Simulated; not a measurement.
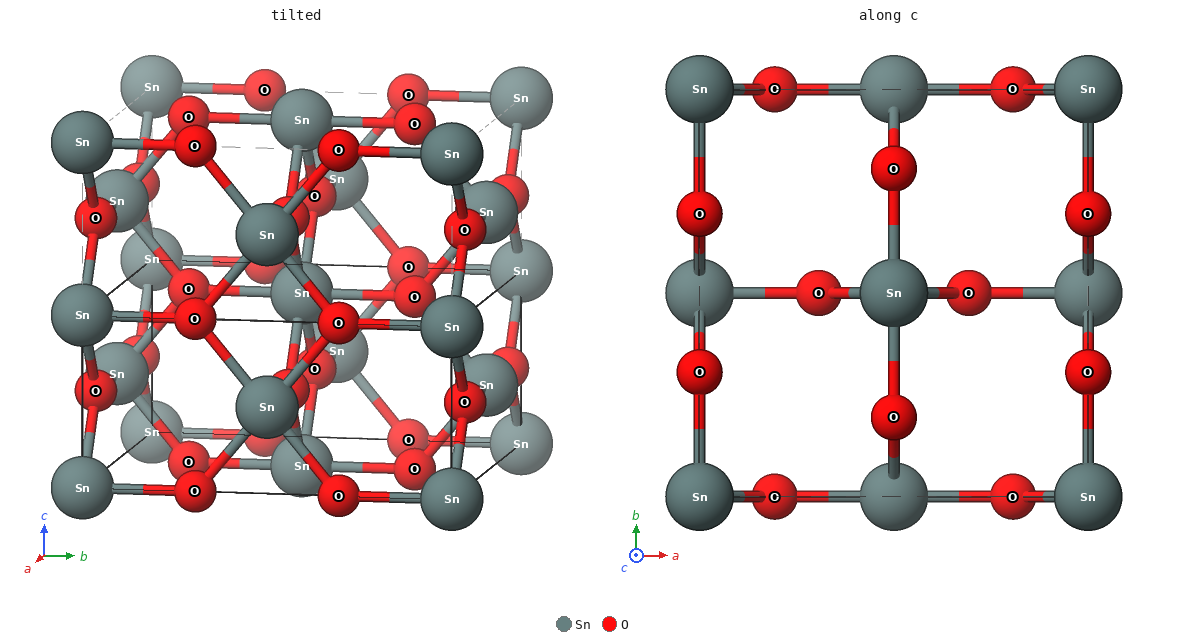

The figure gives a ball-and-stick picture of the atoms, viewed slightly off an axis and along the c axis. The structure is repeated 1×1×2 times; solid lines mark one conventional unit cell.

SnO$_{2}$, space group Cmmm (No. 65), a = 6.57 Å, b = 6.89 Å, c = 3.20 Å, α = 90.00°, β = 90.00°, γ = 90.00°.

Calculation details: DFT, r2SCAN, plane waves, PAW; 500 eV cutoff, k-points about 0.25 Å⁻¹ apart, no spin polarisation.

> Predict the gap.

A semiconductor at this level, with a gap of 1.77 eV, direct.

> What pressure does the calculation give for this cell?

The computed pressure is 0.6 GPa (compressed: it would expand). The stress isn't hydrostatic: its largest component is 9.6 GPa in size.

The structure was taken from a structure as deposited in the Crystallography Open Database. The cell was then strained or its atoms displaced on purpose. It was run through an electronic-structure code as a DFT input.

Cost: the r2SCAN single point behind this (6 atoms in its input) took 9.1 s of wall time on 4 threads of Intel Xeon Platinum 8259CL (Skylake/Cascade Lake), with a peak memory of 0.65 GiB. The host was shared, so the time is rough. The program was a development build.
